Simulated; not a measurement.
```cif
data_structure
_symmetry_space_group_name_H-M 'P 1'
_symmetry_Int_Tables_number 1
_cell_length_a 4.1275
_cell_length_b 11.7386
_cell_length_c 4.2604
_cell_angle_alpha 90.000
_cell_angle_beta 90.000
_cell_angle_gamma 90.000
_cell_volume 206.42
loop_
_atom_site_label
_atom_site_type_symbol
_atom_site_fract_x
_atom_site_fract_y
_atom_site_fract_z
_atom_site_occupancy
Pb1 Pb 0.00000 0.12772 0.75000 1
Pb2 Pb 0.50000 0.62772 0.75000 1
Pb3 Pb 0.00000 0.87228 0.25000 1
Pb4 Pb 0.50000 0.37228 0.25000 1
S1 S 0.00000 0.35632 0.75000 1
S2 S 0.50000 0.85632 0.75000 1
S3 S 0.00000 0.64368 0.25000 1
S4 S 0.50000 0.14368 0.25000 1
```

Space group Cmcm; a cell that goes back to a database of computed crystals (as listed there, or changed since), not necessarily the ambient phase; started from the database structure prototype, which need not be the ambient phase.

Method: DFT, PBEsol, plane waves, PAW.

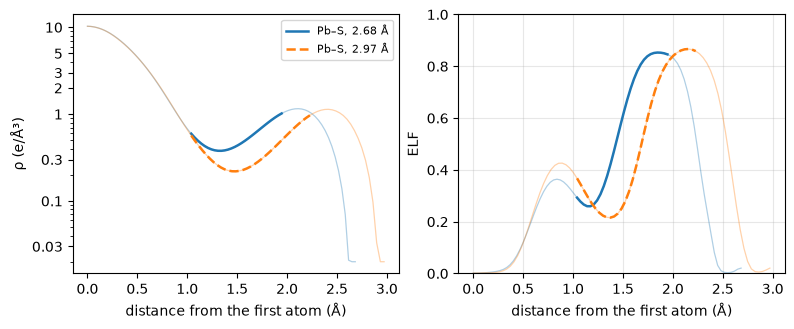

PbS. Valence electron density and electron localisation function along straight lines between neighbouring atoms. Thin, pale parts lie inside the atomic spheres.

In a PAW calculation such maps are meaningful between the atoms, not at the nuclei.

### Compare the contacts.

Pb–S (2.68 Å): ρ is about 0.38 e/Å³ halfway; the ELF peaks at about 0.85 in the valence shell of S, 0.8 Å from its nucleus, and drops to about 0.25 between the two atoms.
Pb–S (2.97 Å): ρ is about 0.22 e/Å³ halfway; the ELF peaks at about 0.85 in the valence shell of S, 0.8 Å from its nucleus, and drops to about 0.20 between the two atoms.

Timing: the PBEsol single point behind this (4 atoms in its input) took 0.96 s (wall time) on 4 threads of Intel Xeon Platinum 8488C (Sapphire Rapids), with a peak memory of 0.46 GiB. Launch command: `dft run input.yaml --threads 4 --pin off --max-ram 4608MiB --backend cpu --events-out ev --progress --plain --runs-dir out`. The host was shared, so the time is rough. The program was a development build.
